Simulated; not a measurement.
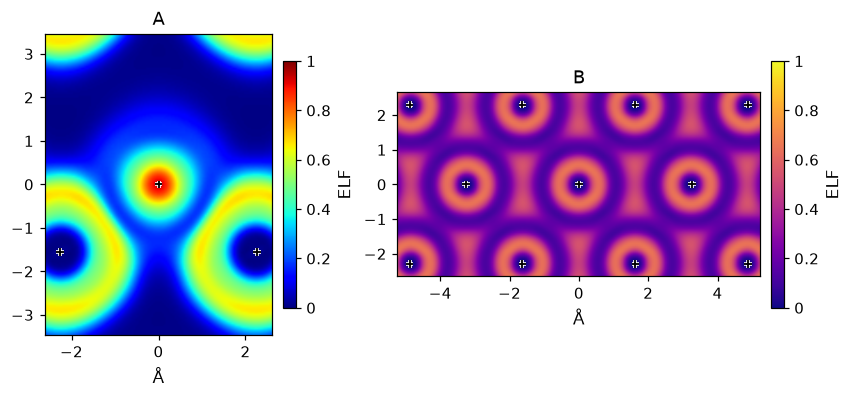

The electron localisation function of 2 systems, each on a plane through atoms (crosses mark nuclei in the plane).

Computed with DFT PBE, scalar-relativistic, plane waves, PAW.

System 1: Ti, the (110) plane of the conventional cell. Space group Im-3m; computed without spin polarisation.

```
Ti
1.0
     3.25551    0.00000    0.00000
     0.00000    3.25551    0.00000
     0.00000    0.00000    3.25551
Ti
2
Direct
  0.00000 0.00000 0.00000
  0.50000 0.50000 0.50000
```

System 2: CdTe, the (100) plane of the conventional cell. Space group I-4m2; changed on purpose from its base cell (strain +0.000 along x and y, -0.030 along z, atoms carried along); computed pressure about 6 GPa in this cell.

**Match each panel to its system.**

Panel A is system 2, CdTe: the plane holds Cd and Te. Cd–Te (2.75 Å): the ELF is about 0.50 at the midpoint and 0.20 at its lowest between the atoms. Panel B is system 1, Ti: the plane holds Ti. Ti–Ti (2.82 Å): the ELF is about 0.15 at the midpoint: no shared electron pair shows on this line.

Wall-clock times: PBE single point (2 atoms), 5.5 s on one thread of Intel Xeon Platinum 8488C (Sapphire Rapids); PBE cell relaxation, 6.7 s on 2 threads of Arm Neoverse V1. The times give a sense of scale, and aren't a controlled comparison. The hosts were shared with other jobs. The program was a development build.
